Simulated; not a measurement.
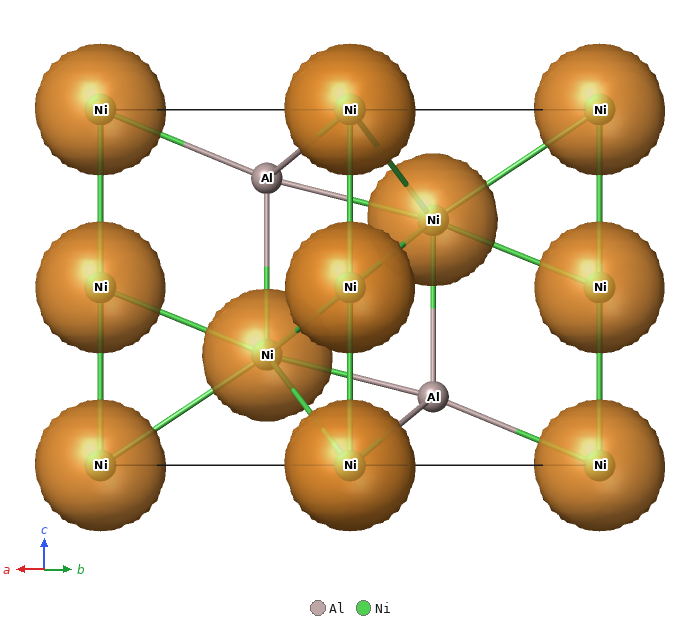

Figure 1: AlNi$_{2}$. Isosurface of the valence charge density (pseudo) at 0.6 e/Å³ (orange), seen along [110]. Sticks mark near contacts.

Space group P-3m1; a cell that goes back to a database of computed crystals (as listed there, or changed since), not necessarily the ambient phase; computed without spin polarisation.

All numbers below come from DFT PBE, scalar-relativistic, plane waves, PAW.

Core electrons are frozen (PAW), and the valence fields are smoothed inside the atomic spheres.

Which contacts does the surface bridge?

At this value the density breaks into separate islands; it holds about 80 % of the electrons treated as valence (semicore included). It bridges none of the near contacts. It is pinched off along the shortest Al–Ni (2.40 Å), Ni–Ni (2.49 Å), Al–Ni (2.47 Å) and Al–Ni (2.51 Å) contacts. On the grid the lowest density along these lines, outside the cores, is 0.27 e/Å³ (Al–Ni, 2.40 Å), 0.33 e/Å³ (Ni–Ni, 2.49 Å), 0.24 e/Å³ (Al–Ni, 2.47 Å) and 0.22 e/Å³ (Al–Ni, 2.51 Å).

Run time: a run of the PBE cell relaxation behind this (6 atoms in its input) took 2.1 min of wall time on one thread of AMD EPYC 7R43 (Zen 3), with a peak memory of 0.63 GiB. The host was shared, so the time is rough. The program was a development build.
